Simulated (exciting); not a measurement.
System: fcc Rh, space group Fm-3m (No. 225), 1 atom in the primitive cell. The cell is scaled at fixed shape and fractional positions; at the middle volume, cubic a = 3.796 Å. Computed with exciting: PBE, all-electron LAPW+lo, shipped species files, valence relativity iora*, no spin polarisation, no spin-orbit coupling, 12×12×12 k mesh, Fermi-Dirac smearing of 0.05 eV.

It is a metal. At 13.67 Å³/atom some levels near the Fermi level are X single above at +0.53 eV, Γ double below at −1.02 eV, W single below at −1.24 eV and Γ band bottom at −8.00 eV (named by k point, degeneracy and side).

Question: How does each level move against the Fermi level from 12.85 Å³/atom to 14.49 Å³/atom?

Answer: X single above goes from +0.58 to +0.47 eV, Γ double below goes from −1.13 to −0.94 eV, W single below goes from −1.39 to −1.11 eV and Γ band bottom goes from −8.46 to −7.57 eV. The Fermi level lies 8.46 eV above the band bottom at the smallest volume and 7.57 eV at the largest, a power law of about V^−0.93.

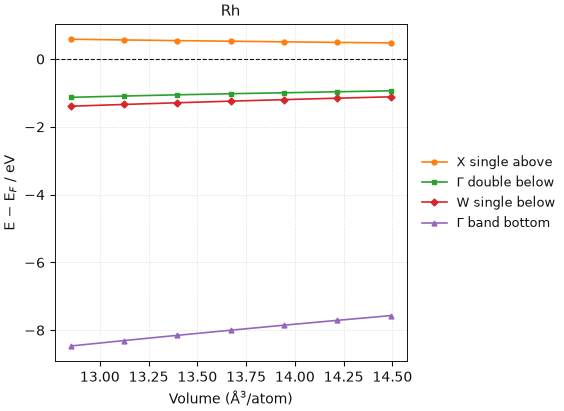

Levels at named k points against volume, from the Fermi level of each run. Each is named by its point, its degeneracy (spin aside) and its side of the Fermi level at the middle volume, where it is the nearest level on that side; the band bottom is the lowest valence level above the core-like shells.

| volume | X single above (eV) | Γ double below (eV) | W single below (eV) | Γ band bottom (eV) |
| --- | --- | --- | --- | --- |
| 12.85 Å³/atom | 0.58 | −1.13 | −1.39 | −8.46 |
| 13.12 Å³/atom | 0.56 | −1.09 | −1.34 | −8.30 |
| 13.40 Å³/atom | 0.54 | −1.06 | −1.29 | −8.15 |
| 13.67 Å³/atom | 0.53 | −1.02 | −1.24 | −8.00 |
| 13.94 Å³/atom | 0.51 | −1.00 | −1.20 | −7.85 |
| 14.22 Å³/atom | 0.49 | −0.97 | −1.16 | −7.71 |
| 14.49 Å³/atom | 0.47 | −0.94 | −1.11 | −7.57 |

The Fermi level is that of this mesh and smearing.

Wall times: PBE band structure, 20 s on one thread of Intel Xeon Platinum 8488C (Sapphire Rapids); PBE equation of state (6 runs), 20 to 23 s each on one thread of Arm Neoverse V1. Launch command: `OMP_NUM_THREADS=1 exciting_smp`. The times give a sense of scale, and aren't a controlled comparison. The hosts were shared, so the times are rough.
